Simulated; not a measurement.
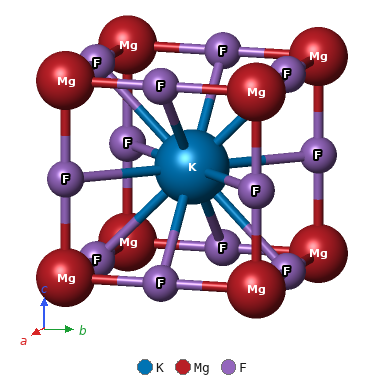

System: KMgF₃, space group Pm-3m (No. 221). The picture shows the cell.

Structure:
```
CELL_PARAMETERS angstrom
3.98590 0.00000 0.00000
0.00000 3.98590 0.00000
0.00000 0.00000 3.98590
ATOMIC_POSITIONS crystal
K 0.50000 0.50000 0.50000
Mg 0.00000 0.00000 0.00000
F 0.50000 0.00000 0.00000
F 0.00000 0.50000 0.00000
F 0.00000 0.00000 0.50000
```

Method: all atoms of one element of a crystal moved along a line, all else fixed, by plane-wave density functional theory with PAW datasets, free energies less that of the undisturbed cell, pressure positive in compression; scalar-relativistic. Level: LDA, no spin polarisation.

```
       setting                                          value
   wave cutoff                                         420 eV
        k mesh                                          6×6×6
   occupations                                       Gaussian
smearing width                                        0.05 eV
       k shift                         (0, 0, 0) (mesh steps)
         start                                       as given
 moved element                                              F
     direction  (0, -0.7071, -0.7071) (Cartesian unit vector)
```

The points at displacement −0.375, −0.125, 0.25 and 0.5 follow from computed ones by symmetry.

Describe the result: the energy change, force along the direction (sum over moved atoms), pressure and gap on the k mesh against displacement. The displacement takes the values −0.5000, −0.3750, −0.2500, −0.1250, 0.0000, 0.0625, 0.1250, 0.1875, 0.2500, 0.3125, 0.3750, 0.4375, 0.5000 Å.

The energy rises on both sides of the starting structure, which is therefore the lowest of these points. The energy change is 1.25 eV/cell at displacement −0.5000 Å and 1.25 eV/cell at 0.5000 Å; the lowest computed point is at displacement 0.0000 Å (0.00 eV/cell). The force along the direction (sum over moved atoms) falls from 5.9 eV/Å at displacement −0.5000 Å to −5.9 eV/Å at 0.5000 Å, and changes sign near 0.00 Å. The pressure goes from 7.4 GPa at displacement −0.5000 Å to 7.4 GPa at 0.5000 Å, not monotonically, with a low of −4.5 GPa at 0.0000 Å, and changes sign near −0.30 Å and 0.31 Å. The gap on the k mesh stays open and runs from 6.842 eV at displacement −0.5000 Å to 6.842 eV at 0.5000 Å, with its largest value, 6.983 eV, at 0.0000 Å.

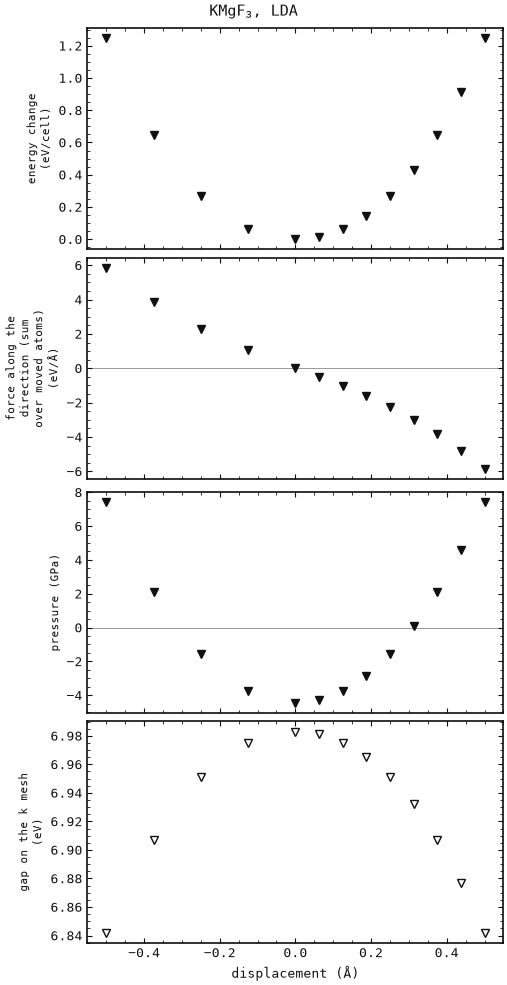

Keep in mind: reference crystal is not relaxed.

Time and hardware: 9 of the runs behind this (LDA single point; inputs of 5 atoms) took 1.6 to 8.3 s of wall time each (median 5.6 s), on one thread (processor not recorded). Launch command: `dft run input.yaml --threads 1 --pin off --max-ram 1228MiB --backend cpu --events-out ev --progress --plain --runs-dir out`. The program was a development build.
